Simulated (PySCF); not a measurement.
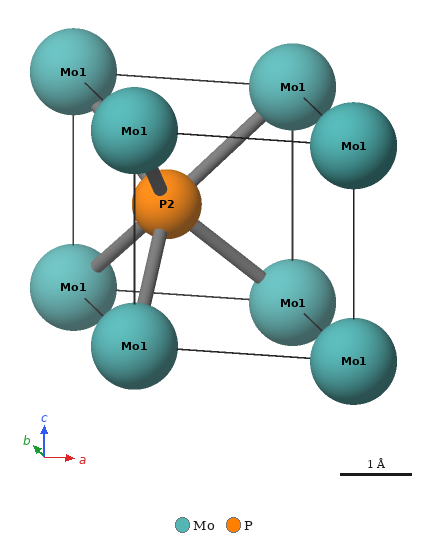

The input geometry (ball-and-stick view of the cell of the calculation, seen slightly off an axis; atoms are numbered from 1 in the order of the input). Near neighbours in the crystal (not all of them lie inside the picture): Mo has 6 P at 2.45 Å; P has 6 Mo at 2.45 Å.

## Band-structure run, with input and output: MoP

- system: MoP (P-6m2, 2 atoms in the cell)
- method: Kohn-Sham DFT of a periodic cell in Gaussian orbitals, r2SCAN, DZVP-MOLOPT-SR/GTH-PBE, no spin polarisation (PySCF 2.14.0)

The structure derives from an entry of the Crystallography Open Database.

What the program printed
```
UserWarning: Electron number 19 and spin 0 are not consistent in cell

  warnings.warn('Electron number %d and spin %d are not consistent '
Discarded 0 diffused primitive functions, 0 contracted functions
time reversal: True
k-points in IBZ                         weights
  0:  0.000000,  0.000000,  0.000000    1/64
  1:  0.000000,  0.000000,  0.500000    1/64
  2:  0.000000,  0.000000,  0.750000    2/64
  3:  0.500000,  0.500000, -0.000000    3/64
  4:  0.500000,  0.500000,  0.500000    3/64
  5:  0.500000,  0.500000,  0.750000    6/64
  6:  0.750000,  0.250000, -0.000000    6/64
  7:  0.750000,  0.250000,  0.500000    6/64
  8:  0.750000,  0.250000,  0.750000    12/64
  9:  0.750000,  0.750000, -0.000000    6/64
 10:  0.750000,  0.750000,  0.500000    6/64
 11:  0.750000,  0.750000,  0.750000    12/64

******** <class 'pyscf.pbc.scf.smearing.SmearingKsymAdaptedKRKS'> ********
method = SmearingKsymAdaptedKRKS
initial guess = minao
damping factor = 0
level_shift factor = 0
DIIS = <class 'pyscf.scf.diis.CDIIS'>
diis_start_cycle = 1
diis_space = 8
diis_damp = 0
SCF conv_tol = 1e-07
SCF conv_tol_grad = None
SCF max_cycles = 60
direct_scf = True
direct_scf_tol = 1e-13

******** PBC SCF flags ********
N kpts (BZ) = 64
N kpts (IBZ) = 12
Exchange divergence treatment (exxdiv) = ewald
    madelung (= occupied orbital energy shift) = 0.12343143866903605
    Total energy shift due to Ewald probe charge = -1/2 * Nelec*madelung = -1.17259866736
DF object = <pyscf.pbc.df.fft.FFTDF object>
XC functionals = r2scan
small_rho_cutoff = 0
Uniform grid, mesh = [25 25 25]
Set gradient conv threshold to 0.000316228
nelec by numeric integration = 19.00000015282212
init E= -74.6393001702887
    sigma = 0.00183747  Optimized mu = 0.763845502991  entropy = 0.146941290016
nelec by numeric integration = 18.999999999979877
    Total E(T) = -74.1770524717524  Free energy = -74.1773224719645  E0 = -74.1771874718585
cycle= 1 E= -74.1770524717524  delta_E= 0.462  |g|= 4.88  |ddm|= 14.9
    sigma = 0.00183747  Optimized mu = 0.412186975549  entropy = 0.0916731369848
nelec by numeric integration = 18.99999999999424
    Total E(T) = -70.3373137612655  Free energy = -70.3374822079045  E0 = -70.337397984585
cycle= 2 E= -70.3373137612655  delta_E= 3.84  |g|= 10.4  |ddm|=   24
    sigma = 0.00183747  Optimized mu = 0.641630904668  entropy = 0.140083259241
nelec by numeric integration = 18.999999999971823
    Total E(T) = -74.8775211985909  Free energy = -74.8777785973773  E0 = -74.8776498979841
cycle= 3 E= -74.8775211985909  delta_E= -4.54  |g|= 0.438  |ddm|= 16.9
    sigma = 0.00183747  Optimized mu = 0.635649120373  entropy = 0.117318009117
nelec by numeric integration = 18.99999999997487
    Total E(T) = -74.8820490803997  Free energy = -74.8822646487219  E0 = -74.8821568645608
cycle= 4 E= -74.8820490803997  delta_E= -0.00453  |g|= 0.227  |ddm|=  1.6
    sigma = 0.00183747  Optimized mu = 0.633468156084  entropy = 0.124303301498
nelec by numeric integration = 18.999999999973692
    Total E(T) = -74.8838243841334  Free energy = -74.8840527877208  E0 = -74.8839385859271
cycle= 5 E= -74.8838243841334  delta_E= -0.00178  |g|= 0.01  |ddm|= 0.648
    sigma = 0.00183747  Optimized mu = 0.633197090826  entropy = 0.131150279678
nelec by numeric integration = 18.999999999973703
    Total E(T) = -74.8838157277231  Free energy = -74.8840567124275  E0 = -74.8839362200753
cycle= 6 E= -74.8838157277231  delta_E= 8.66e-06  |g|= 0.00295  |ddm|= 0.0351
    sigma = 0.00183747  Optimized mu = 0.633184146894  entropy = 0.13034515711
nelec by numeric integration = 18.99999999997369
    Total E(T) = -74.8838175919384  Free energy = -74.8840570972543  E0 = -74.8839373445963
cycle= 7 E= -74.8838175919384  delta_E= -1.86e-06  |g|= 8.66e-05  |ddm|= 0.0185
    sigma = 0.00183747  Optimized mu = 0.633188123304  entropy = 0.130394352754
nelec by numeric integration = 18.999999999973685
    Total E(T) = -74.8838175020473  Free energy = -74.8840570977587  E0 = -74.883937299903
cycle= 8 E= -74.8838175020473  delta_E= 8.99e-08  |g|= 7.42e-06  |ddm|= 0.000638
    sigma = 0.00183747  Optimized mu = 0.633187974014  entropy = 0.130403761134
nelec by numeric integration = 18.999999999973685
    Total E(T) = -74.8838174847653  Free energy = -74.8840570977643  E0 = -74.8839372912648
Extra cycle  E= -74.8838174847653  delta_E= 1.73e-08  |g|= 4.58e-06  |ddm|= 6.85e-05
converged SCF energy = -74.8838174847653
levels (eV)
k  0.0000  0.0000  0.0000   -47.574 -19.768 -19.465 -19.465 2.711 13.131 13.984 13.984 16.614 17.733 17.733 21.862 21.862 24.258 27.805
k  0.0000  0.0000  0.5000   -47.555 -20.075 -19.436 -19.436 5.243 9.204 14.518 14.518 15.757 15.757 18.893 20.581 20.581 26.770 28.024
k  0.0000  0.0000  0.7500   -47.564 -19.923 -19.451 -19.451 3.701 11.512 14.391 14.391 16.186 16.186 17.170 21.985 21.985 25.238 28.732
k  0.5000  0.5000 -0.0000   -47.542 -19.824 -19.718 -19.548 5.445 9.809 13.235 13.611 16.015 16.975 19.358 20.010 22.444 24.543 27.200
k  0.5000  0.5000  0.5000   -47.523 -19.995 -19.774 -19.518 5.649 10.993 11.834 12.727 16.386 19.021 19.415 21.303 22.976 24.436 24.439
k  0.5000  0.5000  0.7500   -47.533 -19.858 -19.799 -19.533 5.608 10.118 12.462 13.739 15.405 18.757 19.026 21.046 21.349 24.650 27.048
k  0.7500  0.2500 -0.0000   -47.558 -19.743 -19.647 -19.507 3.815 11.707 14.038 14.259 14.888 17.333 19.426 20.388 20.848 25.530 28.669
k  0.7500  0.2500  0.5000   -47.539 -20.035 -19.607 -19.477 5.409 10.289 13.207 13.460 15.164 17.059 19.279 20.193 22.669 27.255 27.520
k  0.7500  0.2500  0.7500   -47.549 -19.891 -19.627 -19.492 4.521 11.593 12.721 14.199 15.014 16.811 18.892 21.278 22.189 25.585 28.314
k  0.7500  0.7500 -0.0000   -47.542 -19.758 -19.718 -19.616 5.368 10.505 12.869 13.470 16.275 16.321 18.237 19.706 23.584 26.359 29.667
k  0.7500  0.7500  0.5000   -47.523 -19.995 -19.712 -19.581 5.747 10.873 11.231 13.755 15.618 19.333 19.794 20.689 23.629 23.708 25.040
k  0.7500  0.7500  0.7500   -47.533 -19.858 -19.735 -19.599 5.578 11.072 11.913 12.841 15.536 18.456 19.470 20.438 22.232 25.660 28.050
Mulliken charges [-0.19815  0.19815]
nelec by numeric integration = 18.999999999973685
k  0.0000  0.0000  0.0000    -47.574  -19.768  -19.465  -19.465    2.711   13.131   13.984   13.984   16.614   17.733   17.733   21.862   21.862   24.258   27.805   27.805
k  0.1250  0.0000  0.0000    -47.569  -19.761  -19.519  -19.477    3.007   12.847   13.863   14.233   15.461   17.611   19.114   20.790   21.329   25.274   27.254   28.788
k  0.2500  0.0000  0.0000    -47.558  -19.743  -19.647  -19.507    3.815   11.707   14.038   14.259   14.888   17.333   19.426   20.388   20.848   25.530   28.669   29.878
k  0.3750  0.0000  0.0000    -47.547  -19.773  -19.726  -19.536    4.861   10.448   13.496   13.845   15.650   17.076   19.458   19.649   22.056   24.951   28.026   30.446
k  0.5000  0.0000  0.0000    -47.542  -19.824  -19.718  -19.548    5.445    9.809   13.235   13.611   16.015   16.975   19.358   20.010   22.444   24.543   27.200   30.457
k  0.4167  0.1667  0.0000    -47.541  -19.795  -19.716  -19.604    5.641   10.078   12.913   13.325   16.358   16.434   18.661   19.516   23.542   25.841   28.782   30.114
k  0.3333  0.3333  0.0000    -47.539  -19.736  -19.712  -19.693    5.894   10.497   11.964   13.406   15.860   17.381   18.265   18.465   24.620   27.303   29.731   29.865
k  0.2667  0.2667  0.0000    -47.541  -19.760  -19.716  -19.634    5.558   10.440   12.609   13.433   16.143   16.605   18.153   19.493   23.915   26.540   29.847   29.894
k  0.2000  0.2000  0.0000    -47.549  -19.729  -19.721  -19.564    4.652   10.962   13.616   13.724   15.510   16.723   18.659   19.995   22.429   26.272   28.895   30.065
k  0.1333  0.1333  0.0000    -47.560  -19.746  -19.619  -19.509    3.669   11.958   14.019   14.444   14.697   17.272   19.543   20.443   20.718   26.556   27.284   29.796
k  0.0667  0.0667  0.0000    -47.570  -19.762  -19.511  -19.476    2.964   12.905   13.865   14.191   15.568   17.620   18.984   20.930   21.369   25.222   27.178   28.692
k  0.0000  0.0000  0.0000    -47.574  -19.768  -19.465  -19.465    2.711   13.131   13.984   13.984   16.614   17.733   17.733   21.862   21.862   24.258   27.805   27.805
k  0.0000  0.0000  0.1250    -47.571  -19.814  -19.461  -19.461    2.974   12.745   14.103   14.103   16.606   17.132   17.132   22.235   22.235   24.569   27.686   27.686
k  0.0000  0.0000  0.2500    -47.564  -19.923  -19.451  -19.451    3.701   11.512   14.391   14.391   16.186   16.186   17.170   21.985   21.985   25.238   28.732   28.732
k  0.0000  0.0000  0.3750    -47.558  -20.031  -19.440  -19.440    4.671    9.992   14.560   14.560   15.738   15.738   18.267   21.051   21.051   26.058   29.289   31.084
k  0.0000  0.0000  0.5000    -47.555  -20.075  -19.436  -19.436    5.243    9.204   14.518   14.518   15.757   15.757   18.893   20.581   20.581   26.770   28.024   33.028
k  0.1000  0.0000  0.5000    -47.552  -20.067  -19.469  -19.444    5.270    9.418   14.272   14.283   15.556   15.978   18.987   20.343   21.020   27.385   28.311   32.011
k  0.2000  0.0000  0.5000    -47.544  -20.047  -19.555  -19.464    5.352    9.969   13.627   13.738   15.222   16.614   19.181   20.134   22.069   28.039   28.092   31.056
k  0.3000  0.0000  0.5000    -47.534  -20.023  -19.659  -19.489    5.474   10.573   12.784   13.211   15.254   17.560   19.362   20.365   23.242   26.134   26.710   29.468
k  0.4000  0.0000  0.5000    -47.526  -20.003  -19.742  -19.510    5.596   10.913   12.097   12.852   15.878   18.548   19.442   20.924   23.956   24.118   25.161   27.754
k  0.5000  0.0000  0.5000    -47.523  -19.995  -19.774  -19.518    5.649   10.993   11.834   12.727   16.385   19.021   19.415   21.303   22.976   24.436   24.439   27.037
k  0.4167  0.1667  0.5000    -47.521  -19.990  -19.746  -19.570    5.772   10.833   11.223   13.539   16.114   19.300   20.122   21.023   22.633   23.605   25.126   26.775
k  0.3333  0.3333  0.5000    -47.519  -19.985  -19.688  -19.657    5.913   10.216   11.435   13.903   16.161   19.126   20.920   21.910   22.221   22.801   23.350   29.825
k  0.2778  0.2778  0.5000    -47.521  -19.989  -19.712  -19.611    5.832   10.519   11.343   13.818   15.898   19.268   20.580   20.827   22.857   23.533   24.142   28.344
k  0.2222  0.2222  0.5000    -47.527  -20.003  -19.697  -19.553    5.652   11.069   11.326   13.712   15.344   18.949   19.437   20.512   23.785   24.654   25.984   27.289
k  0.1667  0.1667  0.5000    -47.535  -20.025  -19.633  -19.503    5.476   10.567   12.407   13.749   15.058   17.604   19.341   20.188   23.171   26.928   27.641   28.131
k  0.1111  0.1111  0.5000    -47.545  -20.049  -19.544  -19.466    5.346    9.927   13.486   13.987   15.209   16.584   19.165   20.105   22.002   28.233   28.307   30.671
k  0.0556  0.0556  0.5000    -47.552  -20.068  -19.466  -19.444    5.268    9.403   14.257   14.332   15.567   15.964   18.980   20.354   20.991   27.347   28.297   32.060
k  0.0000  0.0000  0.5000    -47.555  -20.075  -19.436  -19.436    5.243    9.204   14.518   14.518   15.757   15.757   18.893   20.581   20.581   26.770   28.024   33.028
k  0.5000  0.0000  0.5000    -47.523  -19.995  -19.774  -19.518    5.649   10.993   11.834   12.727   16.385   19.021   19.415   21.303   22.976   24.436   24.439   27.037
k  0.5000  0.0000  0.4000    -47.525  -19.969  -19.779  -19.520    5.651   10.682   12.102   12.893   16.241   18.984   19.068   21.310   23.374   23.407   25.082   28.205
k  0.5000  0.0000  0.3000    -47.530  -19.901  -19.791  -19.528    5.634   10.270   12.381   13.382   15.761   18.865   18.870   21.317   21.808   24.187   26.456   30.219
k  0.5000  0.0000  0.2000    -47.536  -19.816  -19.806  -19.537    5.570   10.003   12.542   14.164   15.010   18.581   19.298   20.371   21.434   25.082   27.297   29.721
k  0.5000  0.0000  0.1000    -47.540  -19.819  -19.745  -19.545    5.485    9.859   12.834   14.200   15.175   17.822   19.545   19.831   21.909   25.194   27.044   30.022
k  0.5000  0.0000  0.0000    -47.542  -19.824  -19.718  -19.548    5.445    9.809   13.235   13.611   16.015   16.975   19.358   20.010   22.444   24.543   27.200   30.457
k  0.3333  0.3333  0.0000    -47.539  -19.736  -19.712  -19.693    5.894   10.497   11.964   13.406   15.860   17.381   18.265   18.465   24.620   27.303   29.731   29.865
k  0.3333  0.3333  0.1250    -47.536  -19.753  -19.729  -19.688    5.901   10.876   11.638   12.974   15.750   18.144   18.388   18.992   23.995   28.012   28.258   29.495
k  0.3333  0.3333  0.2500    -47.529  -19.850  -19.712  -19.675    5.913   10.971   11.907   12.199   15.825   18.701   19.651   19.955   22.980   25.370   27.459   30.349
k  0.3333  0.3333  0.3750    -47.522  -19.946  -19.695  -19.662    5.915   10.420   11.631   13.211   16.046   19.022   20.667   21.318   22.204   23.152   25.070   29.969
k  0.3333  0.3333  0.5000    -47.519  -19.985  -19.688  -19.657    5.913   10.216   11.435   13.903   16.161   19.126   20.920   21.910   22.221   22.801   23.350   29.825
```

The run was set up as follows.

The input
```python
import json
import numpy as np
from pyscf.pbc import gto, scf, dft, df

cell = gto.Cell()
cell.basis = {'Mo': 'DZVP-MOLOPT-SR-GTH-q14', 'P': 'DZVP-MOLOPT-SR-GTH-q5'}
cell.pseudo = {'Mo': 'GTH-PBE-q14', 'P': 'GTH-PBE-q5'}
cell.fromfile('MoP.cif')
cell.ke_cutoff = 76  # hartree
cell.exp_to_discard = 0.02
cell.precision = 1e-08
cell.space_group_symmetry = True
cell.symmorphic = False
cell.max_memory = 5040  # MB
cell.verbose = 4
cell.build()

res = {}
kpts = cell.make_kpts([4, 4, 4], space_group_symmetry=True, time_reversal_symmetry=True)
cell.space_group_symmetry = False  # the mesh holds the operations; no search on the supercells of the integral code
mf = dft.KRKS(cell, kpts, xc='r2scan')
mf = mf.multigrid_numint()
mf = mf.smearing(sigma=0.00183747, method='fermi')  # hartree
mf.conv_tol = 1e-07
mf.max_cycle = 60

mf.kernel()
res.update(converged=bool(mf.converged), e_tot=mf.e_tot, nelec=cell.nelectron, nao=cell.nao, mesh=list(map(int, cell.mesh)), a=cell.lattice_vectors().tolist(), coords=cell.atom_coords().tolist(),
           mo_energy=[np.real(x).tolist() for x in mf.mo_energy], mo_occ=[np.real(x).tolist() for x in mf.mo_occ])
res.update(e_free=mf.e_free, e_zero=mf.e_zero)
res.update(kpts=kpts.kpts_scaled_ibz.tolist(), weights=kpts.weights_ibz.tolist())
res['parts'] = {k: float(np.real(v)) for k, v in mf.scf_summary.items() if np.isscalar(v)}
json.dump(res, open('results.json', 'w'))
if not mf.converged:
    raise SystemExit('SCF not converged')

print('levels (eV)')
for i, kp in enumerate(res['kpts'][:40]):
    print('k %7.4f %7.4f %7.4f  ' % tuple(kp), ' '.join('%.3f' % (x * 27.211386) for x in res['mo_energy'][i][:15]))

mf = mf.to_khf()  # unfold to the whole mesh
kpts = mf.kpts
# Mulliken populations
dm, s = np.asarray(mf.make_rdm1()), np.asarray(mf.get_ovlp())
sites = cell.aoslice_by_atom()[:, 2:]
tot = np.einsum('kij,kji->i', dm, s).real / len(kpts)
res['mulliken'] = [cell.atom_charge(i) - tot[a0:a1].sum() for i, (a0, a1) in enumerate(sites)]
print('Mulliken charges', np.round(res['mulliken'], 5))

scaled = np.array([[0.0, 0.0, 0.0], [0.125, 0.0, 0.0], [0.25, 0.0, 0.0], [0.375, 0.0, 0.0], [0.5, 0.0, 0.0], [0.416667, 0.166667, 0.0], [0.333333, 0.333333, 0.0], [0.266667, 0.266667, 0.0], [0.2, 0.2, 0.0], [0.133333, 0.133333, 0.0], [0.066667, 0.066667, 0.0], [0.0, 0.0, 0.0], [0.0, 0.0, 0.125], [0.0, 0.0, 0.25], [0.0, 0.0, 0.375], [0.0, 0.0, 0.5], [0.1, 0.0, 0.5], [0.2, 0.0, 0.5], [0.3, 0.0, 0.5], [0.4, 0.0, 0.5], [0.5, 0.0, 0.5], [0.416667, 0.166667, 0.5], [0.333333, 0.333333, 0.5], [0.277778, 0.277778, 0.5], [0.222222, 0.222222, 0.5], [0.166667, 0.166667, 0.5], [0.111111, 0.111111, 0.5], [0.055556, 0.055556, 0.5], [0.0, 0.0, 0.5], [0.5, 0.0, 0.5], [0.5, 0.0, 0.4], [0.5, 0.0, 0.3], [0.5, 0.0, 0.2], [0.5, 0.0, 0.1], [0.5, 0.0, 0.0], [0.333333, 0.333333, 0.0], [0.333333, 0.333333, 0.125], [0.333333, 0.333333, 0.25], [0.333333, 0.333333, 0.375], [0.333333, 0.333333, 0.5]])  # GMKGALHA,LM,KH
e_kn = mf.get_bands(cell.get_abs_kpts(scaled))[0]
res.update(band_k=np.asarray(scaled).tolist(), bands=np.asarray(e_kn).real.tolist())
for kp, e in zip(scaled, np.asarray(e_kn).real):
    print('k %7.4f %7.4f %7.4f  ' % tuple(kp), ' '.join('%8.3f' % (x * 27.211386) for x in e[:16]))
res['done'] = True
json.dump(res, open('results.json', 'w'))
```

File MoP.cif
```
data_MoP
_cell_length_a 3.22300000
_cell_length_b 3.22300000
_cell_length_c 3.19100000
_cell_angle_alpha 90.00000000
_cell_angle_beta 90.00000000
_cell_angle_gamma 120.00000000
_space_group_name_H-M_alt 'P1'
_space_group_name_Hall 'P 1'
_space_group_IT_number 1
loop_
_space_group_symop_operation_xyz
'x,y,z'
loop_
_atom_site_label
_atom_site_type_symbol
_atom_site_symmetry_multiplicity
_atom_site_Wyckoff_symbol
_atom_site_fract_x
_atom_site_fract_y
_atom_site_fract_z
_atom_site_occupancy
Mo1 Mo 1 a 0.0000000000 0.0000000000 0.0000000000 1
P1 P 1 a 0.3333333333 0.6666666667 0.5000000000 1
```

Launched with:
```bash
OMP_NUM_THREADS=4 python -u run.py > log
```

Results in brief

```csv
quantity,value
outcome,converged
space group (tolerance 0.01 Å),P-6m2 (187)
electrons treated,19
free energy,−2037.6990 eV
total energy,−2037.6925 eV
Fermi energy of the self-consistent step,17.230 eV
gap on the k-point mesh,none (metallic)
hardware,"4 threads of Arm Neoverse V1, 24 GiB of memory available, shared host"
wall time,6 min (CPU time 20 min)
peak memory,19 GiB
```

Notes

Points of doubt noted for this run: coarse mesh. The k-point mesh is coarse for a cell of this size, so the results may not be converged.
